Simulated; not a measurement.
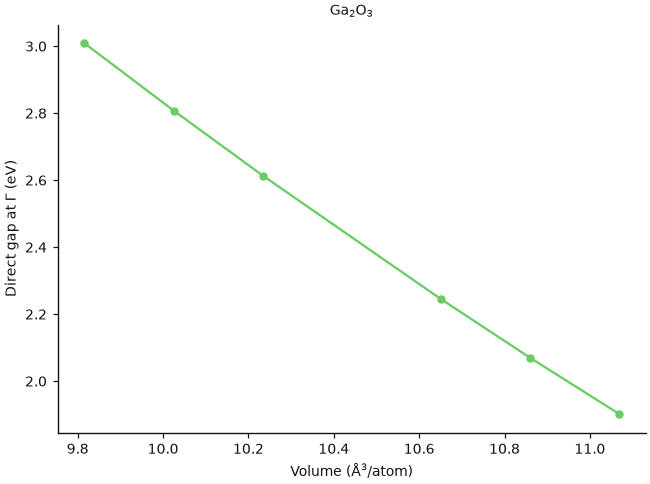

Direct gap at Γ.

System: Ga2O3, space group C2/m (No. 12), 10 atoms in the primitive cell. The cell is scaled at fixed shape and fractional positions. At 10.65 Å³/atom, a = 6.33 Å, b = 6.33 Å, c = 5.84 Å, α = 103.41°, β = 103.41°, γ = 27.93°. Method: rPW86-PBE, built-in PAW, no spin polarisation, no spin-orbit coupling, 9×9×5 k mesh, 420 eV cutoff.

**How does this gap move from 9.82 Å³/atom to 11.07 Å³/atom?**

Γ falls by 1.11 eV.

**What is the deformation potential dE/d ln V?**

A straight line against ln V has a slope of −9.2 eV at Γ.

The values:
| volume | Γ (eV) |
| --- | --- |
| 9.82 Å³/atom | 3.01 |
| 10.02 Å³/atom | 2.81 |
| 10.23 Å³/atom | 2.61 |
| 10.65 Å³/atom | 2.24 |
| 10.86 Å³/atom | 2.07 |
| 11.07 Å³/atom | 1.90 |

The PAW data sets were made with another functional. LDA, GGA and most meta-GGA functionals understate gaps. A mesh with an odd division misses points of the zone boundary, where a smaller gap can lie.

Time and hardware: 6 timed runs behind this (rPW86-PBE single point; inputs of 10 atoms) needed 15 to 17 s of wall time each (median 16 s), on 2 threads of Arm Neoverse V2. The hosts were shared, so the times are rough. The program was a development build.
